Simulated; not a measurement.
The coordinates of a crystal:

```xyz
2
Lattice="2.9900 0.0040 0.9108 0.6465 2.2123 -2.1210 -0.6506 2.2166 2.1153" Properties=species:S:1:pos:R:3 pbc="T T T"
Mo    0.6465    2.2123   -2.1210
Mo    1.4930    2.2164    0.4525
```

**Say what kind of structure these coordinates give.**

The element is molybdenum. Within 0.01 Å the space group is Im-3m (No. 229), body-centred cubic: body-centred cubic (W type). The cell holds two atoms. The Mo atoms are each bonded to eight Mo in a cubic arrangement at 2.71 Å. Some metal-metal contacts may not be counted. The bonds build a three-dimensional framework.

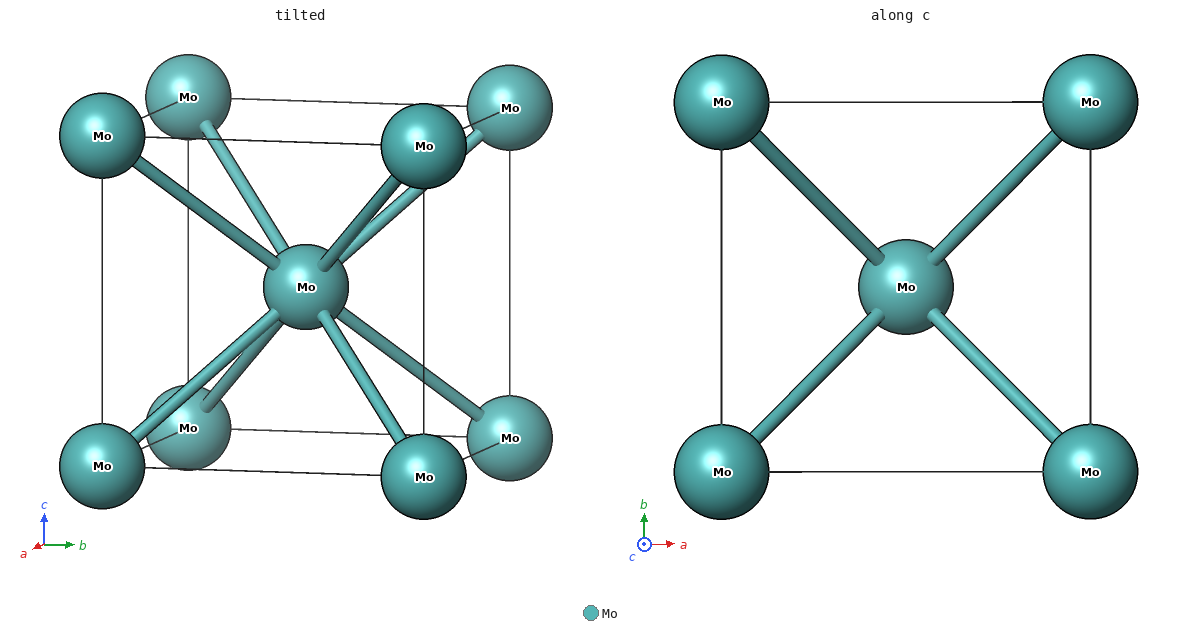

A ball-and-stick rendering, viewed slightly off an axis and along the c axis. The outline marks the drawn cell (a repeat of the simulation cell). Colours: molybdenum teal.

Origin of the cell: a structure listed in the Materials Project. This is the structure after a relaxation with DFT PBEsol, scalar-relativistic, plane waves, PAW.

Timing: the PBEsol cell relaxation behind this took 3.2 min of wall time on one thread of Intel Xeon Platinum 8375C (Ice Lake), with a peak memory of 0.56 GiB. The host was shared, so the time is rough. The program was a development build.
